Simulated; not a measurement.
**Two runs on SiC**

System: SiC (Imm2, 2 atoms in the cell).
Method of run 1: DFT LDA, scalar-relativistic, plane waves, PAW, PAW set soft_1, no spin polarisation.

The structure derives from an entry of the Crystallography Open Database. Text and figures count atoms from 1; the logs count them from 0 in places.

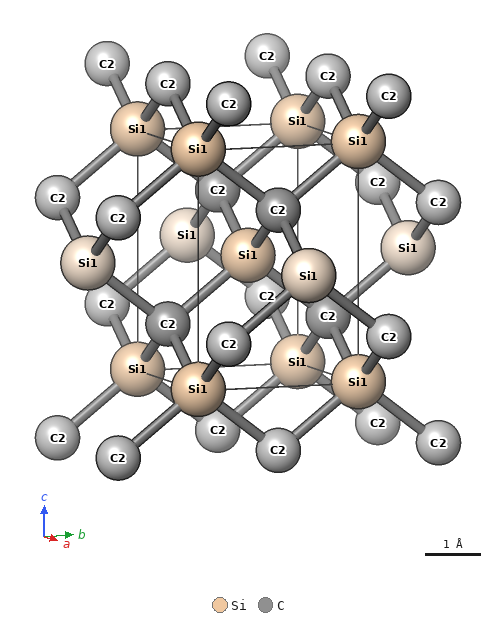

The structure (ball-and-stick view of the cell 2 times as large as that of the calculation, set on its symmetry axes, seen slightly off an axis; neighbours outside the cell are drawn fainter; atoms are numbered from 1 in the order of the input). Near neighbours in the crystal (not all of them lie inside the picture): Si has 4 C at 1.87 to 1.97 Å; C has 4 Si at 1.87 to 1.97 Å.

**Input, run 1**
```yaml
crystal:
  lattice:
    - [0.0, 2.2185208004, 2.2185208004]
    - [2.2185208004, 0.0, 2.2185208004]
    - [2.2185208004, 2.2185208004, 0.0]
  atoms:
    - { symbol: Si, position: [0.0059277019, -0.0059277019, 0.0059277019] }
    - { symbol: C, position: [0.7361394133, 0.7638605867, 0.7361394133] }
basis:
  ecutwfc: 520.0
kpoints:
  mp_grid: { grid: [12, 12, 12] }
hamiltonian:
  xc: lda
  pseudopotentials: { kind: paw, paw: { folder: soft_1 } }
scf:
  occupations: { method: gaussian, width: 0.05 }
output:
  forces: true
  stress: true
  eigenvalues: true
```

Command:
```bash
dft run input.yaml --threads 1 --pin off --max-ram 2048MiB --backend cpu --events-out ev --progress --plain --runs-dir out
```

Hardware: 1 thread of Intel Xeon (Granite Rapids), 32 GiB of memory available, shared host.

**Output, shortened to warnings, some set-up lines, iterations and results (run 1)**
```
Warning: [file] the record states the generating functional pbe (its physics header spells it `PBE`), which answers neither for hamiltonian.xc's functional nor for the lda family's — results may be inconsistent (PPs are generated against a specific XC)
Warning: [file] the record states the generating functional pbe (its physics header spells it `PBE`), which answers neither for hamiltonian.xc's functional nor for the lda family's — results may be inconsistent (PPs are generated against a specific XC)
Basis set: ecut = 520 eV, 609 PW (Γ)
Symmetry: 4 space group operations
k-points: 280 of 1728 (time reversal used)
Initial density: superposition of atomic densities (chi_scale 0.1, normalization cell, long waves kept (reshape's long-wave potential 0.00 eV rms))
[...]
SCF iter   1: F=—  HF=-853.474526 eV  |F-HF|=—  |Δ(HF+E_count)|=         —  Δρ=1.28e-1  dr2=4.47e0  ethr=3.10e-3  ⟨swp⟩=6.2  Hψ=19391  notcnv=0
SCF iter   2: F=—  HF=-852.194079 eV  |F-HF|=—  |Δ(HF+E_count)|=    1.28e0  Δρ=5.14e-2  dr2=4.11e-1  ethr=3.10e-3  ⟨swp⟩=3.0  Hψ=7773  notcnv=0
SCF iter   3: F=—  HF=-852.076794 eV  |F-HF|=—  |Δ(HF+E_count)|=   1.17e-1  Δρ=1.86e-2  dr2=4.08e-2  ethr=3.10e-3  ⟨swp⟩=2.2  Hψ=4655  notcnv=0
SCF iter   4: F=—  HF=-852.067928 eV  |F-HF|=—  |Δ(HF+E_count)|=   8.87e-3  Δρ=1.20e-3  dr2=1.80e-4  ethr=5.10e-4  ⟨swp⟩=2.0  Hψ=3380  notcnv=0
SCF iter   5: F=—  HF=-852.068022 eV  |F-HF|=—  |Δ(HF+E_count)|=   9.35e-5  Δρ=2.00e-4  dr2=2.97e-6  ethr=2.25e-6  ⟨swp⟩=2.2  Hψ=3362  notcnv=0
SCF iter   6: F=—  HF=-852.068023 eV  |F-HF|=—  |Δ(HF+E_count)|=   1.35e-6  Δρ=5.70e-5  dr2=3.50e-7  ethr=1.25e-9  ⟨swp⟩=6.5  Hψ=12736  notcnv=0
SCF iter   7: F=-852.068023 eV  HF=-852.068023 eV  |F-HF|=5.39e-9  |Δ(HF+E_count)|=   1.09e-7  Δρ=1.27e-5  dr2=1.56e-8  ethr=1.25e-9  ⟨swp⟩=4.5  Hψ=6927  notcnv=0
SCF 1 converged in 7 iterations: F = -852.068023 eV  dr2 = 1.56e-8
SCF converged after 7 iterations
Free energy (F): -852.068023 eV
Harris-Foulkes:  -852.068023 eV  (|F-HF|=5.39e-9)
Internal energy: -852.068023 eV  (E = F + TS)
E sigma→0 (E₀):  -852.068023 eV
Fermi energy:    9.440719 eV
--- Per-component energies (eV) ---
  E_band       = 22.785960
  E_kinetic    = 130.492922
  E_local      = -100.821431  (includes V_loc(G=0)·N_el)
  E_nonlocal   = 46.709410
  E_hartree    = 32.140699
  E_xc         = -103.880626
  E_vxc        = -107.436007  (∫ρ·V_xc dr)
  E_paw        = -577.315085  (= ΣΔE_a)
  E_vpaw       = -10.440089  (= ΣTr[D̂ρ^β])
  E_aug_tail   = 0.000010  (compensation charges beyond the density's cutoff)
  E_ewald      = -279.541085
  E_core_change = 0.147163  (= ΣΔE_core)
  E_smearing   = -0.000000  (= −TS)
  E_closure    = 0.000000  (closes the sum)
  Σ components = -852.068023   (vs F -852.068023, Δ=0.00e0)
--- Forces (eV/Å), atoms counted from 1 ---
  atom   1  Si    -0.00000000    -1.44564221    -0.00000000
  atom   2  C      0.00000000     1.44563225    -0.00000000
  max |Σ_I F_I| component: 9.96e-6 eV/Å
--- Stress (GPa, compression-positive) ---
      -13.632944      -0.000000      -3.216118
        0.000000     -14.628112       0.000000
       -3.216118       0.000000     -13.632944
  P = ⅓ Tr σ = -13.9647 GPa (-139.647 kbar)
```

The input of run 2 differs as follows (lines with − go, lines with + come):
```diff
-    - { symbol: Si, position: [0.0059277019, -0.0059277019, 0.0059277019] }
-    - { symbol: C, position: [0.7361394133, 0.7638605867, 0.7361394133] }
+    - { symbol: Si, position: [0.0, 0.0, 0.0] }
+    - { symbol: C, position: [0.75, 0.75, 0.75] }
-  ecutwfc: 520.0
+  xc_grid: 2
+  n_extra_bands: 32
```

What does this change do to the results?

With the same functional and potentials, run 2 lies 30.6 meV per atom lower (other lines of the input change too). The gap on the mesh goes from 0.95 to 1.36 eV. The pressure goes from −13.96 to −14.71 GPa. The largest force goes from 1.446 to 0.000 eV/Å. The SCF takes 6 iterations against 7. The irreducible k-points go from 280 to 72. The plane waves at Γ go from 609 to 411.

**Output, shortened to warnings, some set-up lines, iterations and results (run 2)**
```
Warning: [file] the record states the generating functional pbe (its physics header spells it `PBE`), which answers neither for hamiltonian.xc's functional nor for the lda family's — results may be inconsistent (PPs are generated against a specific XC)
Warning: [file] the record states the generating functional pbe (its physics header spells it `PBE`), which answers neither for hamiltonian.xc's functional nor for the lda family's — results may be inconsistent (PPs are generated against a specific XC)
Basis set: ecut = 420 eV, 411 PW (Γ), exchange–correlation on 48×48×48 points (8 copies of the dense FFT grid, shifted against one another)
Symmetry: 24 space group operations
k-points: 72 of 1728 (time reversal used)
Initial density: superposition of atomic densities (chi_scale 0.1, normalization cell, long waves kept (reshape's long-wave potential 0.00 eV rms))
[...]
SCF iter   1: F=—  HF=-853.515315 eV  |F-HF|=—  |Δ(HF+E_count)|=         —  Δρ=1.27e-1  dr2=4.40e0  ethr=3.10e-3  ⟨swp⟩=5.2  Hψ=12643  notcnv=0  defer=1444
SCF iter   2: F=—  HF=-852.376396 eV  |F-HF|=—  |Δ(HF+E_count)|=    1.14e0  Δρ=5.40e-2  dr2=8.01e-1  ethr=3.10e-3  ⟨swp⟩=2.0  Hψ=3467  notcnv=0  defer=1910
SCF iter   3: F=—  HF=-852.129054 eV  |F-HF|=—  |Δ(HF+E_count)|=   2.47e-1  Δρ=2.44e-3  dr2=5.85e-4  ethr=3.10e-3  ⟨swp⟩=2.5  Hψ=1370  notcnv=0  defer=1910
SCF iter   4: F=—  HF=-852.129242 eV  |F-HF|=—  |Δ(HF+E_count)|=   1.87e-4  Δρ=4.07e-4  dr2=1.98e-5  ethr=7.32e-6  ⟨swp⟩=1.9  Hψ=2130  notcnv=0  defer=1911
SCF iter   5: F=—  HF=-852.129248 eV  |F-HF|=—  |Δ(HF+E_count)|=   6.21e-6  Δρ=3.94e-5  dr2=2.81e-7  ethr=2.48e-7  ⟨swp⟩=1.7  Hψ=1615  notcnv=0  defer=1911
SCF iter   6: F=-852.129248 eV  HF=-852.129248 eV  |F-HF|=4.65e-10  |Δ(HF+E_count)|=   7.06e-8  Δρ=2.11e-6  dr2=7.08e-10  ethr=1.25e-9  ⟨swp⟩=15.1  Hψ=22746  notcnv=0
SCF 1 converged in 6 iterations: F = -852.129248 eV  dr2 = 7.08e-10
SCF converged after 6 iterations
Free energy (F): -852.129248 eV
Harris-Foulkes:  -852.129248 eV  (|F-HF|=4.65e-10)
Internal energy: -852.129248 eV  (E = F + TS)
E sigma→0 (E₀):  -852.129248 eV
Fermi energy:    9.261627 eV
--- Per-component energies (eV) ---
  E_band       = 22.820844
  E_kinetic    = 130.428440
  E_local      = -100.518230  (includes V_loc(G=0)·N_el)
  E_nonlocal   = 46.619385
  E_hartree    = 32.066868
  E_xc         = -103.869671
  E_vxc        = -107.425094  (∫ρ·V_xc dr)
  E_paw        = -577.292621  (= ΣΔE_a)
  E_vpaw       = -10.417224  (= ΣTr[D̂ρ^β])
  E_aug_tail   = 0.000051  (compensation charges beyond the density's cutoff)
  E_ewald      = -279.710633
  E_core_change = 0.147163  (= ΣΔE_core)
  E_smearing   = -0.000000  (= −TS)
  E_closure    = 0.000000  (closes the sum)
  Σ components = -852.129248   (vs F -852.129248, Δ=0.00e0)
--- Forces (eV/Å), atoms counted from 1 ---
  atom   1  Si    -0.00000000     0.00000000     0.00000000
  atom   2  C      0.00000000    -0.00000000     0.00000000
  max |Σ_I F_I| component: 7.40e-17 eV/Å
--- Stress (GPa, compression-positive) ---
      -14.711363       0.000000      -0.000000
        0.000000     -14.711363       0.000000
       -0.000000       0.000000     -14.711363
  P = ⅓ Tr σ = -14.7114 GPa (-147.114 kbar)
```

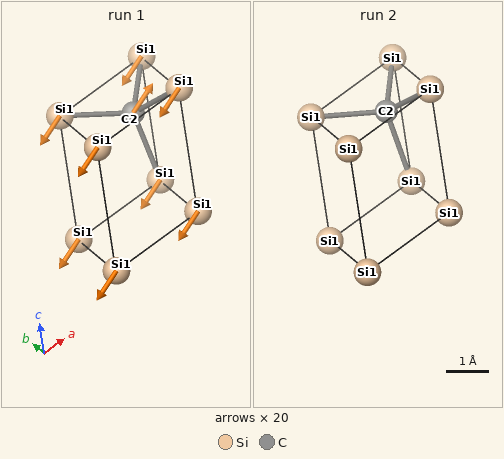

The two input geometries at one scale (ball-and-stick view of the cell of the calculation, seen slightly off an axis). The orange arrows on the first give the shifts of the atoms relative to the cell, with their mean removed, magnified 20 times. The largest moves, 0.044 Å, are those of Si1 and C2. By element the largest moves are Si 0.044 Å, C 0.044 Å. (The mean shift of all atoms is removed.) The cell stays as it was. Among the contacts that change: Si1–C2 1.973 → 1.921 Å.

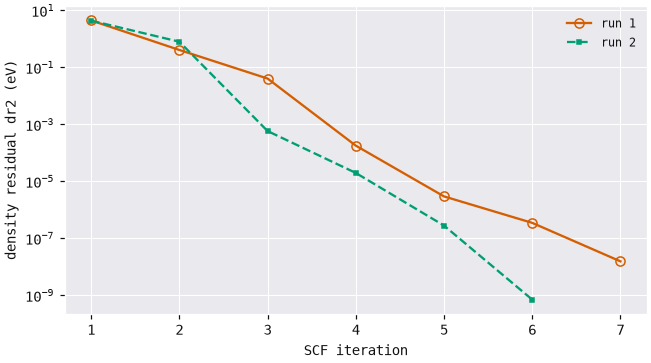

Convergence of the two runs: density residual dr2 against the SCF iteration. Run 1 takes 7 iterations in all, and run 2 takes 6.

**The two runs side by side**

```csv
quantity,run 1,run 2
outcome,converged,converged
free energy per atom (eV),−426.0340,−426.0646
gap on the mesh (eV),0.95,1.36
pressure (GPa),−13.96,−14.71
largest force (eV/Å),1.446,0.000
SCF iterations,7,6
irreducible k-points,280,72
plane waves at Γ,609,411
wall time (shared host),3.6 s,2 s
```

For both runs: Warnings: the PAW datasets were made with another functional. For run 1: The cell is under a tension of 14.0 GPa at this level, so it is not at its volume of zero pressure. For run 2: The cell is under a tension of 14.7 GPa at this level, so it is not at its volume of zero pressure.
